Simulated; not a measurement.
## Single-point calculation of CoSi₂ (part 2 of 2)

CoSi₂ (slab, 24 atoms in the cell); DFT PBE+D3(BJ), scalar-relativistic, plane waves, PAW, no spin polarisation; cutoff 420 eV, 3×3×1 k-mesh, Gaussian smearing of 0.1 eV. The structure derives from an entry of the Crystallography Open Database. It belongs to a series of runs on one base structure; here: the slab at its places in the relaxed adsorbed structure.

Geometry of the input (Å; fractional positions):
```
7.5013  0.0000  0.0000
-3.7507  6.4963  0.0000
0.0000  0.0000  22.5936
Si 0.5000  0.5000  0.3541
Si 0.5000  0.0000  0.3541
Si -0.0000  0.5000  0.3541
Si 0.0000  0.0000  0.3541
Co 0.3333  0.1667  0.3880
Co 0.3333  0.6667  0.3880
Co 0.8333  0.1667  0.3880
Co 0.8333  0.6667  0.3880
Si 0.6667  0.3333  0.4219
Si 0.6667  0.8333  0.4219
Si 0.1667  0.3333  0.4219
Si 0.1667  0.8333  0.4219
Si 0.8335  0.6663  0.4883
Si 0.8327  0.1660  0.4881
Si 0.3340  0.6672  0.4881
Si 0.3327  0.1672  0.4883
Co 0.6669  0.3330  0.5250
Co 0.6668  0.8331  0.5249
Co 0.1657  0.3342  0.5254
Co 0.1669  0.8331  0.5250
Si 0.0003  0.4998  0.5577
Si 0.0004  0.0006  0.5560
Si 0.4994  0.4995  0.5560
Si 0.4999  0.0000  0.5562
```

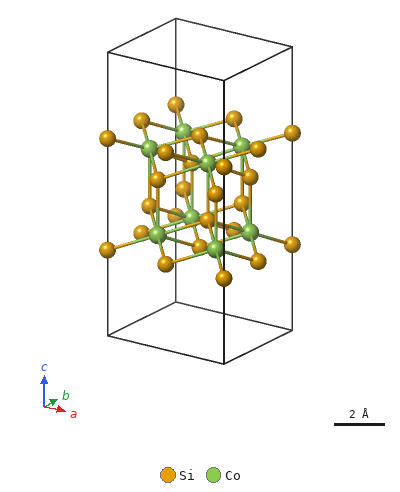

Fig. 1: The structure as given in the input (ball-and-stick view of the cell of the calculation, with the vacuum cut short, seen slightly off an axis).

Output, continued
```
  k-point 0: bands = ["-94.6973", "-94.6972", "-94.6956", "-94.6946", "-94.6713", "-94.6701", "-94.6664", "-94.6662", "-58.0516", "-58.0512", "-58.0509", "-58.0499", "-58.0494", "-58.0490", "-58.0487", "-58.0483", "-58.0446", "-58.0428", "-58.0417", "-58.0410", "-58.0401", "-58.0396", "-58.0324", "-58.0314", "-57.9403", "-57.9402", "-57.9372", "-57.9349", "-57.8742", "-57.8736", "-57.8716", "-57.8714", "-12.5689", "-10.5350", "-9.6351", "-9.6250", "-9.6220", "-9.1000", "-9.0952", "-9.0680", "-7.7687", "-7.7648", "-7.7429", "-7.2168", "-7.0099", "-7.0025", "-7.0005", "-5.3465", "-5.3344", "-5.3335", "-4.0451", "-4.0421", "-4.0394", "-3.8391", "-3.8384", "-3.6937", "-3.6891", "-3.6852", "-3.6334", "-3.5660", "-3.5650", "-2.7111", "-2.5979", "-2.5962", "-2.5930", "-2.3491", "-2.3466", "-2.3434", "-2.1173", "-2.1160", "-2.1128", "-2.0344", "-2.0183", "-2.0167", "-1.8396", "-1.8389", "-1.7751", "-1.7750", "-1.7706", "-1.7138", "-1.7131", "-1.7104", "-1.5209", "-1.5202", "-1.4038", "-1.4034", "-1.4032", "-1.3029", "-1.2999", "-1.2864", "-1.1220", "-1.1209", "-1.1203", "-1.0593", "-0.8903", "-0.8722", "-0.8707", "-0.3477", "-0.3459", "-0.3448", "0.9506", "0.9536", "0.9984", "1.0125", "1.0153", "1.7617", "1.7683", "1.7697", "2.0974", "2.1865", "2.1903", "2.1985", "2.5185", "2.8917", "2.8941", "3.1149", "3.8929", "3.8942", "3.8997", "4.0491", "4.0493", "4.0785", "4.0808", "4.2559"]
  k-point 1: bands = ["-94.6972", "-94.6972", "-94.6956", "-94.6946", "-94.6713", "-94.6701", "-94.6663", "-94.6662", "-58.0512", "-58.0509", "-58.0507", "-58.0502", "-58.0493", "-58.0490", "-58.0489", "-58.0486", "-58.0443", "-58.0431", "-58.0414", "-58.0410", "-58.0402", "-58.0397", "-58.0322", "-58.0316", "-57.9403", "-57.9402", "-57.9372", "-57.9349", "-57.8742", "-57.8736", "-57.8716", "-57.8714", "-12.1921", "-11.0936", "-10.1606", "-10.0623", "-10.0497", "-9.1036", "-8.3725", "-8.3682", "-7.8191", "-7.8056", "-7.2665", "-7.0267", "-6.8479", "-6.8383", "-6.2154", "-5.2645", "-5.2575", "-5.0698", "-4.9181", "-4.5206", "-4.5197", "-4.0515", "-3.8759", "-3.8687", "-3.8080", "-3.7209", "-3.6113", "-3.3162", "-3.0774", "-3.0741", "-3.0328", "-2.6935", "-2.6790", "-2.5440", "-2.5423", "-2.4998", "-2.2310", "-2.2125", "-2.2075", "-2.1801", "-2.1428", "-2.1399", "-2.1351", "-2.0150", "-1.7102", "-1.7058", "-1.6290", "-1.6162", "-1.6144", "-1.4978", "-1.4732", "-1.4539", "-1.4412", "-1.4404", "-1.3538", "-1.3466", "-1.3413", "-1.2697", "-0.9997", "-0.8539", "-0.8480", "-0.7825", "-0.7614", "-0.6580", "-0.6537", "-0.2328", "-0.2284", "-0.1748", "0.1024", "0.2444", "0.7989", "1.0933", "1.0988", "1.4263", "1.6843", "1.6938", "1.7221", "2.0428", "2.0766", "2.2820", "2.7915", "3.0552", "3.0631", "3.3676", "3.7972", "3.8041", "3.9700", "4.1273", "4.3062", "4.4949", "4.5792", "4.6798"]
  k-point 2: bands = ["-94.6972", "-94.6972", "-94.6956", "-94.6946", "-94.6713", "-94.6701", "-94.6663", "-94.6662", "-58.0512", "-58.0509", "-58.0507", "-58.0502", "-58.0493", "-58.0490", "-58.0489", "-58.0486", "-58.0443", "-58.0431", "-58.0414", "-58.0410", "-58.0403", "-58.0397", "-58.0322", "-58.0316", "-57.9403", "-57.9402", "-57.9372", "-57.9349", "-57.8742", "-57.8736", "-57.8716", "-57.8714", "-12.1921", "-11.0937", "-10.1606", "-10.0625", "-10.0494", "-9.1036", "-8.3725", "-8.3684", "-7.8192", "-7.8055", "-7.2667", "-7.0268", "-6.8483", "-6.8381", "-6.2149", "-5.2647", "-5.2572", "-5.0699", "-4.9178", "-4.5206", "-4.5198", "-4.0516", "-3.8760", "-3.8683", "-3.8082", "-3.7211", "-3.6115", "-3.3161", "-3.0774", "-3.0740", "-3.0329", "-2.6935", "-2.6790", "-2.5441", "-2.5422", "-2.4994", "-2.2311", "-2.2126", "-2.2076", "-2.1801", "-2.1429", "-2.1398", "-2.1352", "-2.0149", "-1.7104", "-1.7059", "-1.6289", "-1.6163", "-1.6144", "-1.4975", "-1.4732", "-1.4539", "-1.4413", "-1.4406", "-1.3537", "-1.3465", "-1.3411", "-1.2700", "-0.9996", "-0.8539", "-0.8479", "-0.7827", "-0.7615", "-0.6581", "-0.6537", "-0.2328", "-0.2283", "-0.1746", "0.1024", "0.2442", "0.7992", "1.0934", "1.0990", "1.4262", "1.6844", "1.6938", "1.7220", "2.0430", "2.0765", "2.2820", "2.7911", "3.0552", "3.0630", "3.3674", "3.7971", "3.8041", "3.9700", "4.1272", "4.3058", "4.4953", "4.5790", "4.6798"]
  k-point 4: bands = ["-94.6972", "-94.6972", "-94.6956", "-94.6946", "-94.6713", "-94.6701", "-94.6663", "-94.6662", "-58.0514", "-58.0508", "-58.0506", "-58.0499", "-58.0496", "-58.0492", "-58.0491", "-58.0483", "-58.0445", "-58.0428", "-58.0413", "-58.0409", "-58.0402", "-58.0400", "-58.0325", "-58.0314", "-57.9403", "-57.9402", "-57.9372", "-57.9349", "-57.8742", "-57.8736", "-57.8716", "-57.8714", "-12.1921", "-11.0934", "-10.1603", "-10.0598", "-10.0531", "-9.1036", "-8.3744", "-8.3652", "-7.8206", "-7.8049", "-7.2660", "-7.0266", "-6.8453", "-6.8417", "-6.2156", "-5.2633", "-5.2579", "-5.0703", "-4.9181", "-4.5215", "-4.5189", "-4.0507", "-3.8740", "-3.8712", "-3.8081", "-3.7207", "-3.6109", "-3.3166", "-3.0766", "-3.0735", "-3.0331", "-2.6931", "-2.6796", "-2.5447", "-2.5415", "-2.5008", "-2.2307", "-2.2125", "-2.2067", "-2.1814", "-2.1412", "-2.1404", "-2.1360", "-2.0145", "-1.7103", "-1.7050", "-1.6293", "-1.6167", "-1.6137", "-1.4986", "-1.4736", "-1.4530", "-1.4407", "-1.4399", "-1.3545", "-1.3483", "-1.3408", "-1.2692", "-1.0000", "-0.8521", "-0.8501", "-0.7827", "-0.7610", "-0.6582", "-0.6536", "-0.2312", "-0.2297", "-0.1759", "0.1021", "0.2454", "0.7976", "1.0920", "1.1002", "1.4266", "1.6847", "1.6941", "1.7224", "2.0422", "2.0765", "2.2825", "2.7922", "3.0577", "3.0605", "3.3679", "3.7986", "3.8035", "3.9697", "4.1273", "4.3060", "4.4941", "4.5788", "4.6816"]
```

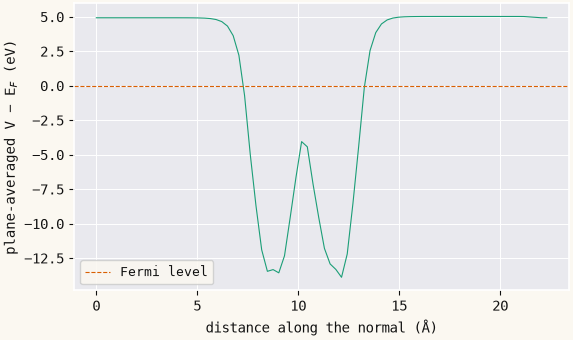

Fig. 2: Plane average of the electrostatic potential energy of an electron across the cell, from the Fermi level. The vacuum level lies 5.02 eV above the Fermi level on the upper side and 4.93 eV on the lower.

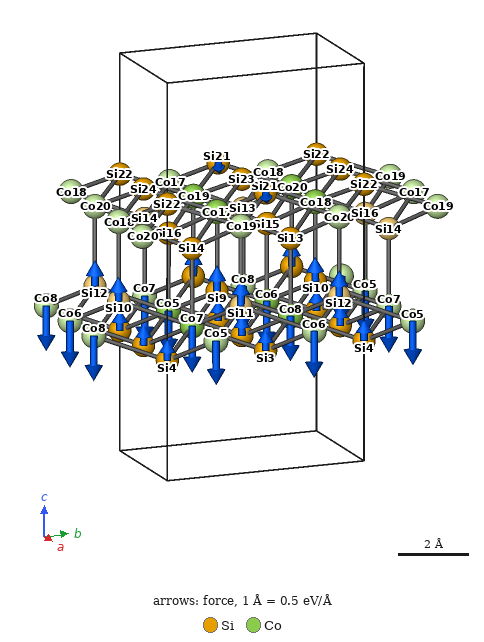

Fig. 3: Forces on the atoms as blue arrows (ball-and-stick view of the cell of the calculation, with the vacuum cut short, seen slightly off an axis; neighbours outside the cell are drawn fainter; atoms are numbered from 1 in the order of the input); the smallest are left out. The largest act on Co6, Co7 (0.69 eV/Å); Co8 (0.66 eV/Å); Co5 (0.65 eV/Å); Si11 (0.40 eV/Å), among others. The geometry is not a stationary point of this energy.

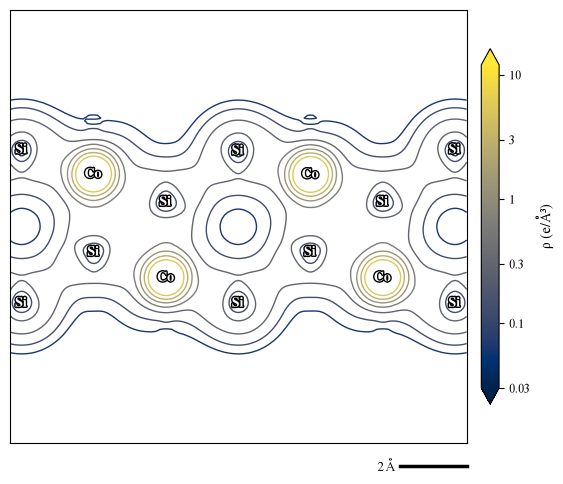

Fig. 4: Valence charge density (pseudo) on the (110) plane of the calculation cell, a cut from vacuum to vacuum. Atoms in the plane: Si and Co. Co–Si (2.27 Å): ρ is about 0.56 e/Å³ halfway. Co–Si (2.30 Å): ρ at the midpoint is about 0.5 e/Å³. The density dies away to nearly zero in the vacuum. The plotted fields are those of the smooth pseudo-waves, so they aren't physical inside the PAW spheres.

Cost: the PBE+D3(BJ) single point behind this (24 atoms in its input) took 8.1 s of wall time on 8 threads of Intel Xeon Platinum 8488C (Sapphire Rapids), with a peak memory of 3.1 GiB. The command was `dft run input.yaml --threads 8 --pin off --max-ram 20480MiB --backend cpu --events-out ev --progress --plain --runs-dir out`. The host was shared, so the time is rough. The program was a development build.
